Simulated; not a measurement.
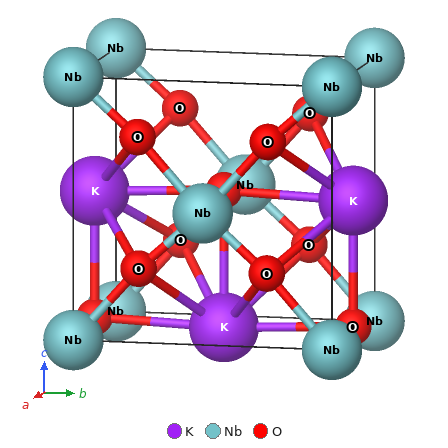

System: KNbO₃, space group Amm2 (No. 38). The picture shows the conventional cell.

The given structure:
```
CELL_PARAMETERS angstrom
3.96168 0.00000 0.00000
0.00000 2.84223 2.85156
0.00000 -2.84223 2.85156
ATOMIC_POSITIONS crystal
K 0.50000 0.51264 0.51264
Nb 0.00000 0.00009 0.00009
O 0.50000 0.03337 0.03337
O 0.00000 0.53305 0.02885
O 0.00000 0.02885 0.53305
```

Method: perturbation theory at the zone centre of a relaxed insulator, optical modes (intensities summed over a level), dielectric tensors and Born charges, a negative frequency is imaginary, spin-unpolarised plane waves. Level: PBEsol.

- periodic directions: 3
- potentials: PAW
- wave cutoff: 420 eV
- k mesh: 6×6×6

Describe the result: the infrared spectrum of the zone-centre phonons.

One mode is imaginary, the softest at 51.6i cm⁻¹, so the structure is dynamically unstable. The strongest infrared line is at 238.8 cm⁻¹, followed by 523.9 (98 % of it), 266.9 (92 % of it) and 576.2 (85 % of it).

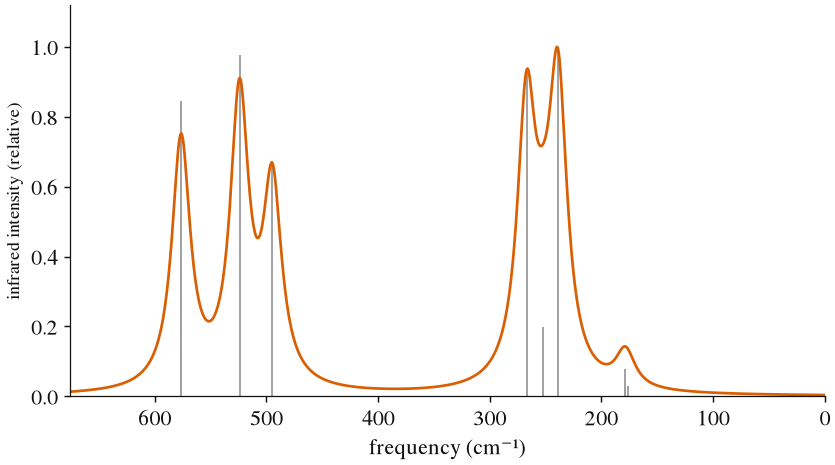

Lines are broadened by Lorentzians of 20 cm⁻¹ full width; the spectrum is scaled to its strongest line. These are zero-field (TO) frequencies; inactive modes don't show. Modes with imaginary frequency are left out of the spectrum.

Keep in mind: empty bands loosely converged; response not fully shown to be converged on the k mesh; reference bands not vouched for.
